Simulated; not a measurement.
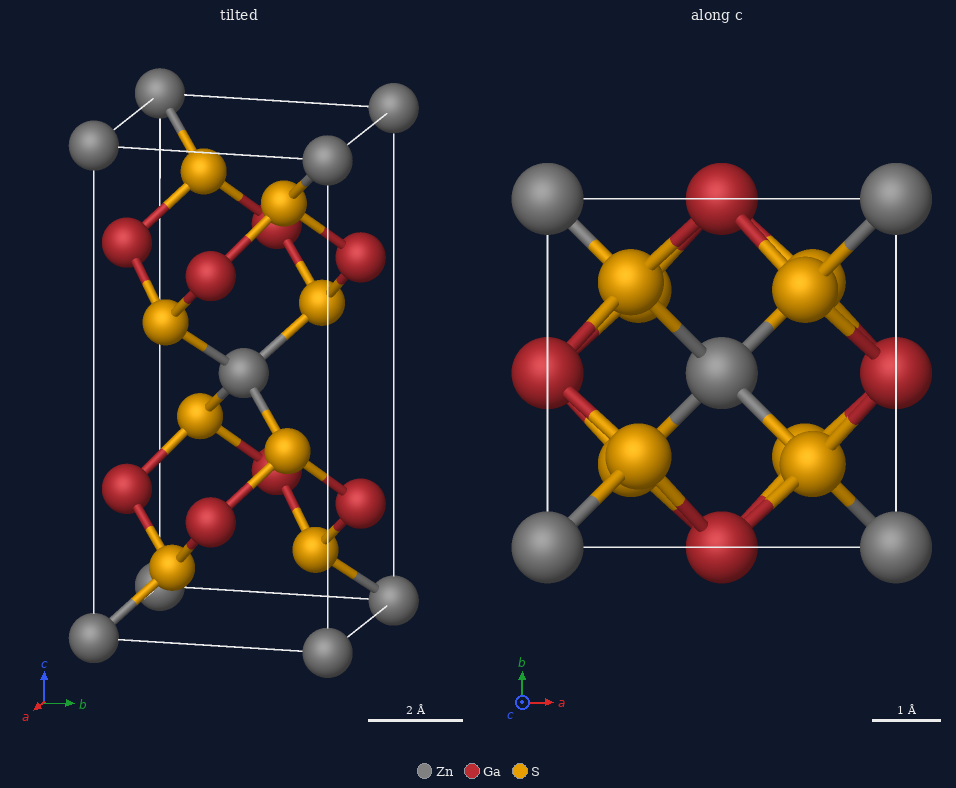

An orthographic ball-and-stick view of the structure, slightly off an axis and along the c axis. The wireframe shows the conventional unit cell. Cell: a = 5.19 Å, b = 5.19 Å, c = 10.80 Å, α = 90.00°, β = 90.00°, γ = 90.00°.

Starting structure: a structure listed in the Materials Project. Earlier steps of the study may have refined or changed the cell and positions. It was run through an electronic-structure code as a DFT input.

Q: Explain the picture.

A: Formula: ZnGa2S4. The lattice is body-centred tetragonal and the space group I-42m (No. 121). Content of the cell: 2 Zn, 4 Ga, 8 S (Z = 2). Zn is surrounded by four S in a tetrahedral arrangement at about 2.3 Å. The Ga atoms are each bonded to four S in a tetrahedral arrangement at about 2.3 Å. The neighbours of S are two Ga and one Zn in a trigonal pyramidal arrangement (about 2.3 Å to Ga, 2.3 Å to Zn). The bonds build a three-dimensional framework.

Method used: unnamed code, DFT r2SCAN, scalar-relativistic, plane waves, PAW. It ran with plane waves up to 500 eV, k-points about 0.21 Å⁻¹ apart, Gaussian smearing of 0.02 eV, no spin polarisation.

Q: Metal or not?

A: A semiconductor at this level, with a gap of 2.49 eV, direct.

Q: Give the Bader charge of each element.

A: Zn +0.95 e; Ga +1.32 e; S -0.90 e.

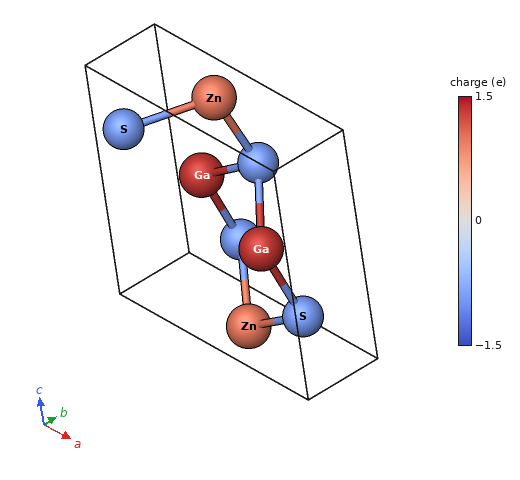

The atoms coloured by those charges. The run's cell of 7 atoms is drawn in a reduced setting, so axes and origin can differ from the first picture.

Q: Is this the optimised geometry for these settings?

A: Yes. All forces vanish to within 0.01 eV/Å. The pressure is 0.0 GPa, close to zero.

Timing: the r2SCAN single point behind this (7 atoms in its input) took 2.8 min on 2 threads of AMD EPYC 7R43 (Zen 3). The command was `dft run input.yaml --threads 2 --pin off --max-ram 5120MiB --backend cpu --events-out ev --progress --plain --runs-dir out`. The host was shared, so the time is rough. The program was a development build.
